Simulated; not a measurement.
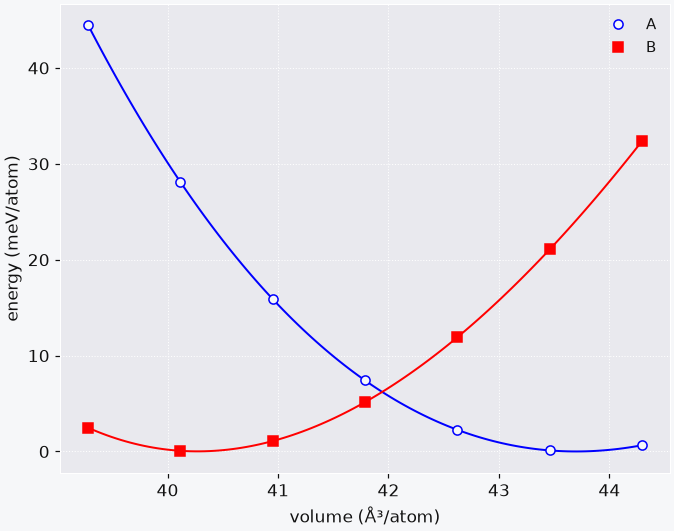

The figure compares two calculations of the energy against volume, each curve from its own zero. The first is for PbI₂, space group P-3m1 (No. 164).

The cell holds 3 atoms.

Method: all-electron LAPW DFT, no spin polarisation; energies at scaled volumes of the given cell, shape and fractions fixed, counted from the fit's minimum, third-order Birch-Murnaghan fit. Level: r2SCAN.

```
         setting                                   value
          k mesh                                   7×7×4
     occupations                             Fermi–Dirac
  smearing width                                 0.05 eV
      potentials  all electron LAPW, scalar relativistic
program settings               basis error eV/atom 0.002
```

In the second, the level changes from r2SCAN to LDA.

Which of A and B is the second calculation, and what did the change do?

Answer. B. The equilibrium volume falls from 43.70 to 40.27 Å³/atom (−7.8 %) and the bulk modulus rises from 26.1 to 30.9 GPa (+18 %).

For both, limits of the calculation: spin-orbit coupling left out, heavy elements; the atomic fractions, and in a volume scan the shape, are frozen while scaling, which makes layered, chain and framework solids too stiff.

V0 and the bulk modulus come from third-order Birch–Murnaghan fits.

Wall times with 3 atoms in the input: LDA equation of state, 1.9 min; r2SCAN equation of state, 2.3 min. They ran on 2 threads of AMD EPYC 7R43 (Zen 3). This isn't a like-for-like benchmark. The hosts were shared with other jobs. The program was a development build.
